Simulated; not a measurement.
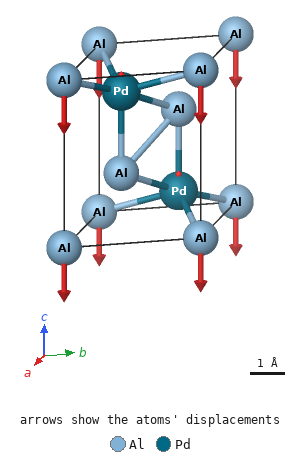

Phonons of crystalline Al3Pd2, space group P-3m1 (No. 164), at the zone centre. The optical levels lie at 137 (×2), 159, 160, 189 (×2), 245 (×2), 296, 306 (×2), 326 cm⁻¹. One mode is drawn. The red arrows are the displacements of the atoms (eigenvector over the root of the mass), of arbitrary overall length and sign. Style: ball-and-stick. Shown: the cell of the calculation, slightly off an axis.

Computed with DFT PBE, scalar-relativistic, plane waves, PAW. Settings: plane-wave cutoff 420 eV; k-point mesh 12 × 12 × 8; occupations fermi dirac; smearing width 0.15 eV; no spin polarisation.

The frequencies depend somewhat on the k-mesh and the smearing.

> To which level does it belong?

The level at 160 cm⁻¹. This is the A₂u mode, optical level 3 of 8, counted from below, infrared-active by symmetry. The Al (2d) atoms hardly move; the Al (1a) sublattice moves against the Pd sublattice, along c; the kinetic energy is shared as Al 88 %, Pd 12 %. The crystal is a metal, so free carriers screen the infrared response.

Time and hardware: the PBE phonon run behind this took 18 min of wall time on one thread of Arm Neoverse V1, with a peak memory of 1.6 GiB. The command was `dft run input.yaml --threads 1 --pin off --max-ram 2560MiB --backend cpu --events-out ev --progress --plain --runs-dir out`. The host was shared with other jobs. The program was a development build.
